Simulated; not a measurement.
**Energy of CaAlSiH along an even scaling of the cell**

System: CaAlSiH (P3m1, 4 atoms in the cell).
Method: Kohn-Sham DFT of a periodic cell, PBE, built-in PAW, no spin polarisation.

The 6 runs differ only in the geometry, by an even scaling of the cell at fixed fractional positions. The structure derives from a Materials Project entry.

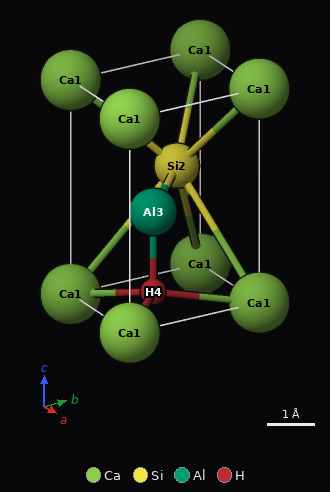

Figure 1. The structure of run 4 (ball-and-stick view of the cell of the calculation, seen slightly off an axis; atoms are numbered from 1 in the order of the input).

### Input of run 4
```yaml
crystal:
  lattice:
    - [4.1707199711, 0.0, 0.0]
    - [-2.0853599855, 3.611949447, 0.0]
    - [0.0, 0.0, 4.7293409862]
  atoms:
    - { symbol: Ca, position: [0.0, 0.0, 0.999921] }
    - { symbol: Si, position: [0.3333333333, 0.6666666667, 0.565892] }
    - { symbol: Al, position: [0.6666666667, 0.3333333333, 0.457112] }
    - { symbol: H, position: [0.6666666667, 0.3333333333, 0.083775] }
hamiltonian:
  xc: pbe
  pseudopotentials: { kind: paw }
kpoints:
  mp_grid: { grid: [8, 8, 6] }
scf:
  occupations: { method: fermi_dirac, width: 0.05 }
output:
  forces: true
  stress: true
  eigenvalues: true
  write_density: true
  write_potential: true
  elf: true
  volumetric_format: npy
```

Command:
```bash
dft run input.yaml --threads 2 --pin off --max-ram 5120MiB --backend cpu --events-out ev --progress --plain --runs-dir out
```

Run 5 differs from it as follows:
```diff
-    - [4.1707199711, 0.0, 0.0]
-    - [-2.0853599855, 3.611949447, 0.0]
-    - [0.0, 0.0, 4.7293409862]
+    - [4.1978033272, 0.0, 0.0]
+    - [-2.0989016635, 3.6354043214, 0.0]
+    - [0.0, 0.0, 4.7600518532]
```

### Results, with one run withheld

```csv
run,volume per atom (Å³),"free energy per atom, from the lowest run given (meV)",pressure (GPa),gap on the mesh (eV)
1,16.763,5.94,2.83,0.36
2,17.113,1.43,1.34,0.37
3,17.462,0.00,−0.01,0.38
4,17.811,1.38,−1.23,0.38
5,18.160,?,?,?
6,18.510,11.52,−3.35,0.39
```

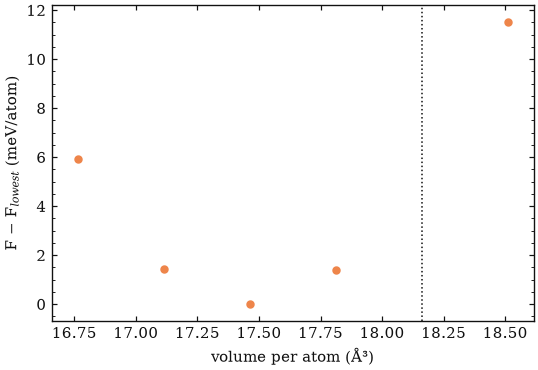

Figure 2. Free energy per atom of the runs given; the dotted line marks run 5.

Fit the runs given and predict run 5.

A cubic polynomial in V^(−2/3) (the Birch–Murnaghan form), fitted to the 5 runs given, misses them by at most 0.01 meV per atom. With x = V^(−2/3) − 0.14827 Å⁻², it reads F = 0.040912 − 225.53 x + 3.5633e+05 x² − 2.1392e+05 x³ (meV per atom). At run 5 it gives 5.29 meV per atom, and the run itself gives 5.30. The slope of the fit gives a pressure −dF/dV of −2.34 GPa there, and the run prints −2.34 GPa. The fit has its minimum at 17.459 Å³ per atom, where V d²F/dV² gives 64.1 GPa. Cell shape and fractional positions are held, so this is the stiffness under even scaling; the relaxed bulk modulus wasn't computed. The gap on the mesh goes, without turning, from 0.36 eV in run 1 to 0.39 eV in run 6; run 5 has 0.39 eV. These are gaps of this functional on this mesh, which can miss the band edges; they aren't the measured gap.

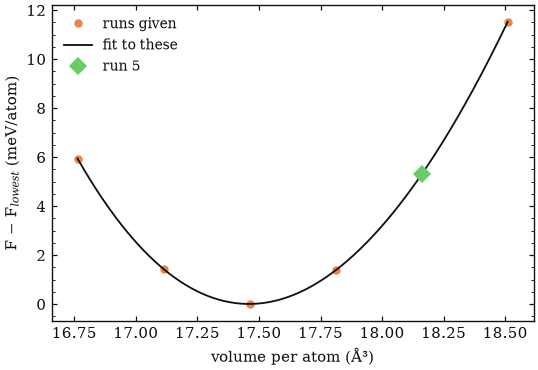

Figure 3. The fit and the withheld run.

### Output, shortened to warnings, some set-up lines, iterations and results (run 5)
```
Basis set: ecut = 420 eV, 1401 PW (Γ), exchange–correlation on 60×60×64 points (8 copies of the dense FFT grid, shifted against one another)
Symmetry: 6 space group operations
k-points: 50 of 384 (time reversal used)
Initial density: superposition of atomic densities (neutral atoms: chi_scale 0, normalization atom), corrected by the library's trained network
[...]
SCF iter   1: F=—  HF=-3007.602748 eV  |F-HF|=—  |Δ(HF+E_count)|=         —  Δρ=3.14e-3  dr2=7.76e-3  ethr=1.77e-3  ⟨swp⟩=7.3  Hψ=4805  notcnv=0
SCF iter   2: F=—  HF=-3007.601825 eV  |F-HF|=—  |Δ(HF+E_count)|=   9.22e-4  Δρ=1.37e-3  dr2=1.39e-3  ethr=4.31e-5  ⟨swp⟩=1.8  Hψ=1158  notcnv=0
SCF iter   3: F=—  HF=-3007.601856 eV  |F-HF|=—  |Δ(HF+E_count)|=   3.06e-5  Δρ=3.34e-4  dr2=1.86e-4  ethr=7.71e-6  ⟨swp⟩=2.3  Hψ=872  notcnv=0
SCF iter   4: F=—  HF=-3007.601800 eV  |F-HF|=—  |Δ(HF+E_count)|=   5.56e-5  Δρ=8.52e-5  dr2=5.92e-6  ethr=1.03e-6  ⟨swp⟩=2.3  Hψ=932  notcnv=0
SCF iter   5: F=—  HF=-3007.601826 eV  |F-HF|=—  |Δ(HF+E_count)|=   2.56e-5  Δρ=2.49e-5  dr2=7.25e-7  ethr=3.29e-8  ⟨swp⟩=2.1  Hψ=1040  notcnv=0
SCF iter   6: F=-3007.601826 eV  HF=-3007.601826 eV  |F-HF|=1.74e-8  |Δ(HF+E_count)|=   6.83e-8  Δρ=8.96e-6  dr2=3.96e-8  ethr=5.56e-10  ⟨swp⟩=9.4  Hψ=4921  notcnv=0
SCF 1 converged in 6 iterations: F = -3007.601826 eV  dr2 = 3.96e-8
SCF converged after 6 iterations
Free energy (F): -3007.601826 eV
Harris-Foulkes:  -3007.601826 eV  (|F-HF|=1.74e-8)
Internal energy: -3007.601670 eV  (E = F + TS)
E sigma→0 (E₀):  -3007.601748 eV
Entropy (-TS):   -0.000156 eV (-0.039 meV/atom)
Fermi energy:    6.608058 eV
--- Per-component energies (eV) ---
  E_band       = -141.476248
  E_kinetic    = 352.762529
  E_local      = -843.369345  (includes V_loc(G=0)·N_el)
  E_nonlocal   = 101.035812
  E_hartree    = 288.620010
  E_xc         = -240.674705
  E_vxc        = -257.904408  (∫ρ·V_xc dr)
  E_paw        = -1838.969300  (= ΣΔE_a)
  E_vpaw       = -71.240527  (= ΣTr[D̂ρ^β])
  E_aug_tail   = -0.001187  (compensation charges beyond the density's cutoff)
  E_ewald      = -827.005484
  E_smearing   = -0.000156  (= −TS)
  E_closure    = 0.000000  (closes the sum)
  Σ components = -3007.601826   (vs F -3007.601826, Δ=0.00e0)
--- Forces (eV/Å), atoms counted from 1 ---
  atom   1  Ca     0.00000000     0.00000000    -0.02712432
  atom   2  Si    -0.00000000    -0.00000000    -0.03080298
  atom   3  Al     0.00000000     0.00000000    -0.04876615
  atom   4  H     -0.00000000    -0.00000000     0.10666032
  max |Σ_I F_I| component: 3.31e-5 eV/Å
--- Stress (GPa, compression-positive) ---
       -2.699627       0.000000       0.000000
       -0.000000      -2.699627       0.000000
        0.000000       0.000000      -1.628321
  P = ⅓ Tr σ = -2.3425 GPa (-23.425 kbar)
```

Timing: 6 timed runs behind this (PBE single point; inputs of 4 atoms) took 5.8 to 6.9 s of wall time each (median 6.1 s), on 2 threads of Intel Xeon at 2.7 GHz. The hosts were shared, so the times are rough. The program was a development build.
